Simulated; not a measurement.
## Run report: WSe$_{2}$, single-point calculation

- system: WSe$_{2}$ (P1, 6 atoms in the cell)
- method: DFT PBEsol, scalar-relativistic, plane waves, PAW, PAW set soft_1, no spin polarisation

The structure derives from a Materials Project entry. Figures and captions count atoms from 1; the log counts them from 0 in places.

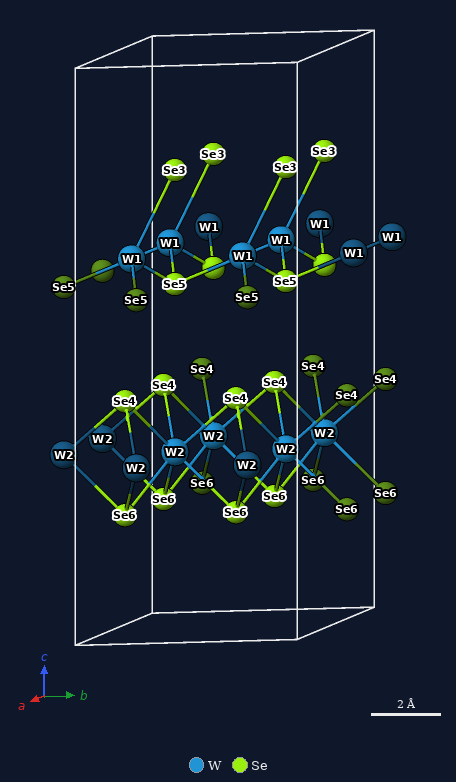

**Figure 1.** The input geometry (ball-and-stick view of the 2 × 2 repeat of the cell, with the vacuum cut short, seen slightly off an axis; neighbours outside the cell are drawn fainter; atoms are numbered from 1 in the order of the input). An atom can appear more than once, as a periodic image.

Input
```yaml
crystal:
  lattice:
    - [3.2705808386, 0.0, 0.0]
    - [-1.6352904193, 2.8324060913, 0.0]
    - [0.0, 0.0, 23.9869951139]
  atoms:
    - { symbol: W, position: [0.4974918236, 0.3333333333, 0.1030200584] }
    - { symbol: W, position: [0.3333333333, 0.6666666667, 0.8623778584] }
    - { symbol: Se, position: [0.3333333333, 0.6666666667, 0.2073407565] }
    - { symbol: Se, position: [0.6666666667, 0.3333333333, 0.9321940382] }
    - { symbol: Se, position: [0.3333333333, 0.6666666667, 0.0678059618] }
    - { symbol: Se, position: [0.6666666667, 0.3333333333, 0.7926592435] }
basis:
  ecutwfc: 420
kpoints:
  mp_grid: { grid: [9, 9, 2] }
hamiltonian:
  xc: pbesol
  pseudopotentials: { kind: paw, paw: { folder: soft_1 } }
scf:
  occupations: { method: gaussian, width: 0.05 }
output:
  forces: true
  stress: true
  eigenvalues: true
  write_density: true
  write_potential: true
  elf: true
  volumetric_format: npy
```

Launch command:
```bash
dft run input.yaml --threads 2 --pin off --max-ram 4096MiB --backend cpu --events-out ev --progress --plain --runs-dir out
```

The program's output
```
Warning: [file] the record states the generating functional pbe (its physics header spells it `PBE`), which answers neither for hamiltonian.xc's functional nor for the pbesol family's — results may be inconsistent (PPs are generated against a specific XC)
Warning: [file] the record states the generating functional pbe (its physics header spells it `PBE`), which answers neither for hamiltonian.xc's functional nor for the pbesol family's — results may be inconsistent (PPs are generated against a specific XC)
Engine: dft, aarch64-unknown-linux-gnu
Pseudopotentials: kind: paw
Pseudopotential: W, paw, valence charge 14, recommended cutoff 420 eV (normal), [file]
Pseudopotential: Se, paw, valence charge 16, recommended cutoff 420 eV (normal), [file]
Functional definition: PBEsol
  exchange = pbesol_x
  correlation = pbesol_c
Crystal: 6 atoms, lattice volume = 222.206 Å³
Basis set: ecut = 420 eV, 4449 PW (Γ), exchange–correlation on 48×48×324 points (8 copies of the dense FFT grid, shifted against one another)
Bands: 56, of which v1, the nominal top of the filled ones, is band 46 counted from 1 (45 counted from 0)
Symmetry: 1 space group operations
Space group: P1 (ITA 1), of the structure as read, at distance tolerance 6.1e-5 Å
k-points: 82 of 162 (time reversal used)
Non-local potential: W, projectors of the file, l = 0: 3, l = 1: 2, l = 2: 2, l = 3: 1
Non-local potential: Se, projectors of the file, l = 0: 2, l = 1: 2, l = 2: 3, l = 3: 1
PAW form: soft (Blöchl's): semilocal exchange-correlation on the pseudo side does not see the compensation charge
PAW frozen core: W, regenerated for the run's functional, and the local potential with it (the file was generated under x = pbe(κ = 0.804, μ = 0.2195149727645171), c = pbe(β = 0.06672455060314922))
PAW frozen core: Se, regenerated for the run's functional, and the local potential with it (the file was generated under x = pbe(κ = 0.804, μ = 0.2195149727645171), c = pbe(β = 0.06672455060314922))
PAW one-centre angular grid: W, 590 points (default); XC on 64 Gauss nodes
PAW one-centre angular grid: Se, 590 points (default); XC on 64 Gauss nodes
Initial density: superposition of atomic densities (neutral atoms: chi_scale 0, normalization atom)
Initial wavefunctions: pseudopotential atomic-orbital guess
Functional: x = pbesol(κ = 0.804, μ = 0.12345679012345678), c = pbesol(β = 0.046)
SCF iter   1: F=—  HF=-42201.601493 eV  |F-HF|=—  |Δ(HF+E_count)|=         —  Δρ=4.68e-2  dr2=1.72e1  ethr=3.10e-3  ⟨swp⟩=8.5  Hψ=20353  notcnv=0  defer=36
preconditioner: auto → LDOS  [metal: Δε(μ)=0.014 eV  Ē_g=9.215 eV  σ=0.050 eV  W_gap=0.16  n_scr=58 (ndim 8)  ℏωp=14.9 eV  f_vac=0.452  D(μ)=1.84/eV (n_scr^D=8)  β→1.0]
SCF iter   2: F=—  HF=-42201.802112 eV  |F-HF|=—  |Δ(HF+E_count)|=   2.01e-1  Δρ=4.20e-2  dr2=1.54e1  ethr=3.10e-3  ⟨swp⟩=4.0  Hψ=11334  notcnv=0  defer=302
SCF iter   3: F=—  HF=-42200.534821 eV  |F-HF|=—  |Δ(HF+E_count)|=    1.27e0  Δρ=4.51e-2  dr2=5.54e1  ethr=3.10e-3  ⟨swp⟩=4.1  Hψ=10679  notcnv=0  defer=274  recentre
SCF iter   4: F=—  HF=-42199.404898 eV  |F-HF|=—  |Δ(HF+E_count)|=    1.13e0  Δρ=8.59e-3  dr2=4.52e-1  ethr=3.10e-3  ⟨swp⟩=3.1  Hψ=7017  notcnv=0  defer=270
SCF iter   5: F=—  HF=-42199.357986 eV  |F-HF|=—  |Δ(HF+E_count)|=   4.69e-2  Δρ=2.03e-3  dr2=4.88e-2  ethr=4.91e-4  ⟨swp⟩=2.5  Hψ=6478  notcnv=0  defer=261
SCF iter   6: F=—  HF=-42199.353176 eV  |F-HF|=—  |Δ(HF+E_count)|=   4.81e-3  Δρ=1.52e-3  dr2=3.50e-2  ethr=5.31e-5  ⟨swp⟩=2.0  Hψ=6114  notcnv=0  defer=261
SCF iter   7: F=—  HF=-42199.353187 eV  |F-HF|=—  |Δ(HF+E_count)|=   1.13e-5  Δρ=8.31e-4  dr2=3.29e-2  ethr=3.80e-5  ⟨swp⟩=2.0  Hψ=5558  notcnv=0  defer=261
SCF iter   8: F=—  HF=-42199.350902 eV  |F-HF|=—  |Δ(HF+E_count)|=   2.29e-3  Δρ=6.23e-4  dr2=1.45e-2  ethr=3.57e-5  ⟨swp⟩=2.0  Hψ=5353  notcnv=0  defer=261
SCF iter   9: F=—  HF=-42199.350016 eV  |F-HF|=—  |Δ(HF+E_count)|=   8.86e-4  Δρ=4.64e-4  dr2=1.07e-2  ethr=1.58e-5  ⟨swp⟩=1.2  Hψ=4899  notcnv=0  defer=255
SCF iter  10: F=—  HF=-42199.348528 eV  |F-HF|=—  |Δ(HF+E_count)|=   1.49e-3  Δρ=2.66e-4  dr2=3.90e-3  ethr=1.17e-5  ⟨swp⟩=1.4  Hψ=4797  notcnv=0  defer=255
SCF iter  11: F=—  HF=-42199.347684 eV  |F-HF|=—  |Δ(HF+E_count)|=   8.44e-4  Δρ=1.14e-4  dr2=1.05e-4  ethr=4.24e-6  ⟨swp⟩=2.2  Hψ=5780  notcnv=0  defer=251
SCF iter  12: F=—  HF=-42199.347673 eV  |F-HF|=—  |Δ(HF+E_count)|=   1.08e-5  Δρ=2.94e-5  dr2=3.91e-6  ethr=1.14e-7  ⟨swp⟩=2.7  Hψ=6418  notcnv=0  defer=247
SCF iter  13: F=—  HF=-42199.347694 eV  |F-HF|=—  |Δ(HF+E_count)|=   2.10e-5  Δρ=1.25e-5  dr2=7.12e-7  ethr=4.25e-9  ⟨swp⟩=2.5  Hψ=5816  notcnv=0  defer=247
SCF iter  14: F=-42199.347695 eV  HF=-42199.347695 eV  |F-HF|=3.65e-8  |Δ(HF+E_count)|=   3.50e-7  Δρ=3.20e-6  dr2=4.21e-8  ethr=1.09e-10  ⟨swp⟩=19.0  Hψ=39812  notcnv=0
SCF 1 converged in 14 iterations: F = -42199.347695 eV  dr2 = 4.21e-8
  greatest PAW one-centre occupation: 1.005 electrons in one spin orbital (limit 2), on the W atom at site 0 (counted from 0), in its partial waves of l = 1
```

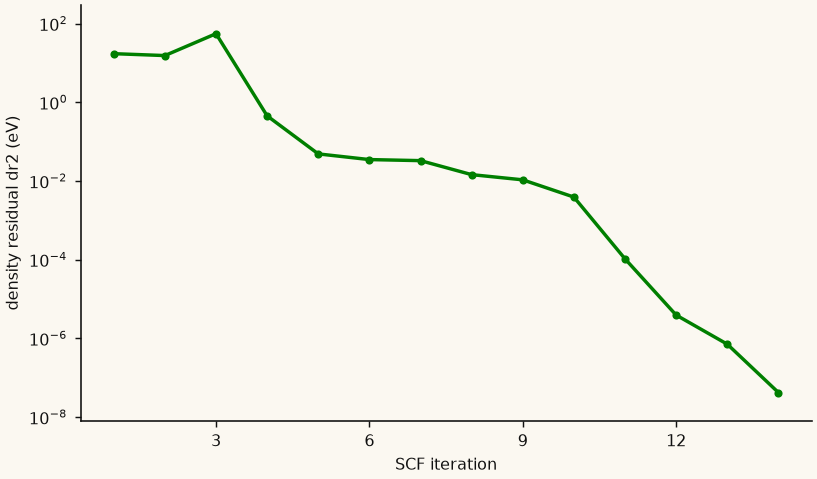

**Figure 2.** Convergence of the self-consistent field: density residual dr2 against the SCF iteration. The residual comes down, with one marked jump up, by a factor of about 4, at step 3.

```
WARN: The output density's exchange-correlation potential varies sharply where the density is thin. Do not read a vacuum level from v_tot or v_xc, or from such a field of the output density. On a cell that repeats whose density bears no net charge and no dipole along the vacuum's axis use v_es (v_loc + v_h of the components); under efield.dipole_correction with no amplitude use v_es + v_field, which holds any external_charges[].barrier, or the levels of the report's work_function block, which leave it out; under a non-zero efield.amplitude the vacuum is tilted and has no level; on a cell that repeats and bears such a dipole with no correction it is tilted too, and efield.dipole_correction with no amplitude gives each side of its ramp a level where efield: is served; in a cell that repeats whose density bears a net charge (total_charge, or a fill off its count) it is curved and has none; of a slab under crystal.periodic whose density bears no net charge use v_es, which has a level on each side, short of where the two are joined; of another it falls or rises all the way out and has none; of a slab beside external_charges read slab_vacuum_level instead, which it has where they leave it neutral. The grid or the basis barely resolves most such structure, and the values can differ between equally converged runs; as a rule a tighter scf.convergence.dr2_threshold does not remove it. Where the density itself ripples (under the LDA too) a higher basis.ecutwfc lessens it. The files hold the spikes' plane waves up to the density's cutoff. Files: v_tot_of_output_density and the like, and their columns of v_z.tsv (output.write_potential); v_xc_of_output_density and the like, and their columns of v_comp_z.tsv (output.write_potential_components). Measured: with its Gaussian average of σ = 0.25 Å subtracted twice, the exchange-correlation potential is over 0.1 eV at 4 of the grid points where the equally averaged density (valence and model cores) is under 1e-3 e/Å³, and 0.141 eV at the most among them, at an averaged density of 1.6e-8 e/Å³. The input density's (outcome.potential() and, of a run that writes arrays, v_tot and v_xc) is over 0.1 eV, so measured, at 217 points of its own thin density, 0.166 eV at the most. See output.write_potential in the manual, Limitations
SCF converged after 14 iterations
Free energy (F): -42199.347695 eV
Harris-Foulkes:  -42199.347695 eV  (|F-HF|=3.65e-8)
Internal energy: -42199.345364 eV  (E = F + TS)
E sigma→0 (E₀):  -42199.346529 eV
Entropy (-TS):   -0.002331 eV (-0.388 meV/atom)
Fermi energy:    4.980641 eV
--- Per-component energies (eV) ---
  E_band       = -2490.115797
  E_kinetic    = 1323.809262
  E_local      = -93063.492478  (includes V_loc(G=0)·N_el)
  E_nonlocal   = -1452.774680
  E_hartree    = 46311.204823
  E_xc         = -879.237894
  E_vxc        = -834.981416  (∫ρ·V_xc dr)
  E_paw        = -25249.533386  (= ΣΔE_a)
  E_vpaw       = -1085.078579  (= ΣTr[D̂ρ^β])
  E_aug_tail   = -0.001212  (compensation charges beyond the density's cutoff)
  E_ewald      = 30806.202678
  E_core_change = 4.477523  (= ΣΔE_core)
  E_smearing   = -0.002331  (= −TS)
  E_closure    = 0.000000  (closes the sum)
  Σ components = -42199.347695   (vs F -42199.347695, Δ=0.00e0)
--- Forces (eV/Å), atoms counted from 1 ---
  atom   1  W     32.64771713   -24.30744388    32.08367057
  atom   2  W      0.00428439     0.00364048    -0.03132031
  atom   3  Se     0.24236251    -0.03837536    -1.57190692
  atom   4  Se     0.02084681    -0.00030753    -0.06841763
  atom   5  Se   -32.91474565    24.34480494   -30.40172957
  atom   6  Se    -0.00045439    -0.00232451    -0.01028571
  max |Σ_I F_I| component: 1.08e-5 eV/Å
--- Stress (GPa, compression-positive) ---
       27.411425     -25.999916      20.406726
      -25.999916      27.885819     -14.897975
       20.406725     -14.897974      16.061311
  P = ⅓ Tr σ = 23.7862 GPa (237.862 kbar)
--- Band table (eV; the first three rows and the last of 82) ---
  k-point 0: bands = ["-70.1445", "-68.9862", "-45.6919", "-45.2212", "-45.1773", "-44.8963", "-44.8740", "-43.8104", "-43.8102", "-43.7830", "-43.7828", "-43.7799", "-43.7799", "-43.7711", "-43.7461", "-43.7459", "-43.7320", "-42.9371", "-42.9364", "-42.8904", "-42.8825", "-42.8716", "-34.5945", "-34.4199", "-34.2610", "-34.2587", "-33.0955", "-32.7942", "-11.4481", "-11.1401", "-9.8711", "-8.5543", "-3.2452", "-2.3682", "-1.1963", "-0.2778", "1.1726", "1.4169", "1.4174", "1.5621", "2.5754", "2.5761", "3.0851", "3.3971", "5.1425", "6.4870", "6.7220", "6.7964", "6.7974", "6.9798", "6.9859", "7.1665", "7.7750", "8.4429", "9.1897", "9.5965"]
  k-point 1: bands = ["-70.1445", "-68.9862", "-45.6919", "-45.2212", "-45.1773", "-44.8963", "-44.8740", "-43.8104", "-43.8102", "-43.7830", "-43.7828", "-43.7799", "-43.7799", "-43.7711", "-43.7461", "-43.7459", "-43.7320", "-42.9371", "-42.9364", "-42.8904", "-42.8825", "-42.8716", "-34.5945", "-34.4199", "-34.2610", "-34.2587", "-33.0955", "-32.7942", "-11.4481", "-11.1401", "-9.8711", "-8.5543", "-3.2452", "-2.3681", "-1.1963", "-0.2778", "1.1726", "1.4169", "1.4174", "1.5621", "2.5754", "2.5761", "3.0851", "3.3971", "5.1425", "6.4870", "6.7220", "6.7964", "6.7974", "6.9798", "6.9859", "7.1666", "7.7741", "8.4533", "9.1270", "9.7059"]
  k-point 2: bands = ["-70.1432", "-68.9844", "-45.6866", "-45.2175", "-45.1779", "-44.8962", "-44.8738", "-43.8103", "-43.8098", "-43.7831", "-43.7829", "-43.7800", "-43.7793", "-43.7708", "-43.7462", "-43.7460", "-43.7317", "-42.9369", "-42.9361", "-42.8905", "-42.8826", "-42.8714", "-34.6304", "-34.4138", "-34.2889", "-34.2677", "-33.1123", "-32.8101", "-11.2128", "-10.9449", "-9.7739", "-8.4165", "-3.0303", "-2.1650", "-1.5497", "-0.2803", "0.8687", "1.1546", "1.3770", "1.6019", "2.2660", "2.5773", "3.1187", "3.3636", "5.0183", "5.5843", "6.2487", "6.4081", "6.4590", "6.7385", "7.1103", "7.3462", "8.2089", "8.9583", "9.5885", "9.8489"]
  k-point 81: bands = ["-70.1342", "-68.9748", "-45.6765", "-45.2186", "-45.1703", "-44.8945", "-44.8723", "-43.8100", "-43.8063", "-43.7846", "-43.7835", "-43.7795", "-43.7759", "-43.7689", "-43.7477", "-43.7466", "-43.7298", "-42.9364", "-42.9330", "-42.8915", "-42.8828", "-42.8700", "-34.7185", "-34.4779", "-34.3715", "-34.3273", "-33.1089", "-33.0169", "-10.1248", "-9.3201", "-8.9647", "-7.1522", "-3.2046", "-2.1264", "-1.7893", "-1.1326", "-0.5465", "0.0743", "0.5784", "1.0213", "1.6510", "1.7908", "2.4486", "3.0660", "4.2207", "4.4714", "5.2649", "5.8911", "6.4624", "6.7000", "7.1002", "7.9687", "8.1718", "9.3573", "9.9897", "10.8889"]
```

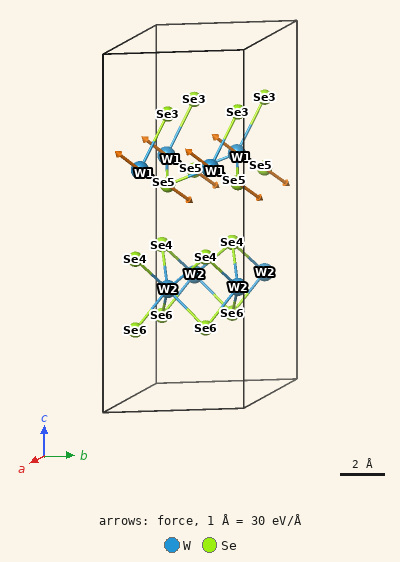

**Figure 3.** Forces on the atoms as orange arrows (ball-and-stick view of the 2 × 2 repeat of the cell, with the vacuum cut short, seen slightly off an axis; atoms are numbered from 1 in the order of the input); the smallest are left out. The largest act on W1 (51.83 eV/Å); Se5 (50.99 eV/Å). The geometry is not a stationary point of this energy.

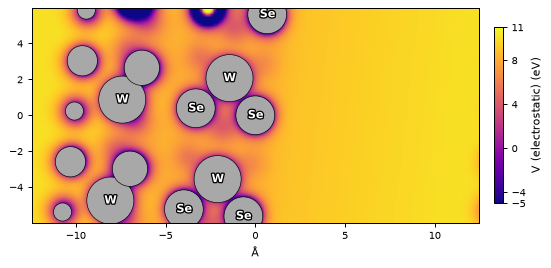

**Figure 4.** Electrostatic potential (local pseudopotential plus Hartree) felt by an electron on the (111) plane of the conventional cell. Grey discs, where drawn, cover atomic cores. Atoms in the plane: W and Se. Outside the cores the potential energy rises away from the atoms and is highest about 2.7 Å from the nearest atoms; outside the discs it spans about 14 eV, and its zero is arbitrary. The plotted fields are those of the smooth pseudo-waves, so they aren't physical inside the PAW spheres.

Summary

| quantity | value |
| --- | --- |
| outcome | converged |
| space group (tolerance 0.01 Å) | P1 (1) |
| electrons treated | 92 |
| free energy | −42199.3477 eV |
| Fermi energy | 4.981 eV |
| gap on the k-point mesh | none (metallic) |
| pressure | 23.79 GPa |
| largest force (length of the vector) | 51.827 eV/Å |
| hardware | 2 threads of Arm Neoverse N1, 98 GiB of memory available, shared host |
| wall time | 2.4 min (CPU time 4.7 min) |
| peak memory | 0.93 GiB |

Notes

The program warns: the PAW datasets were made with another functional; the exchange-correlation potential is rough where the density is thin. Spin–orbit coupling is left out, which matters for W. The cell is under a pressure of 24 GPa at this level, so it is not at its volume of zero pressure.
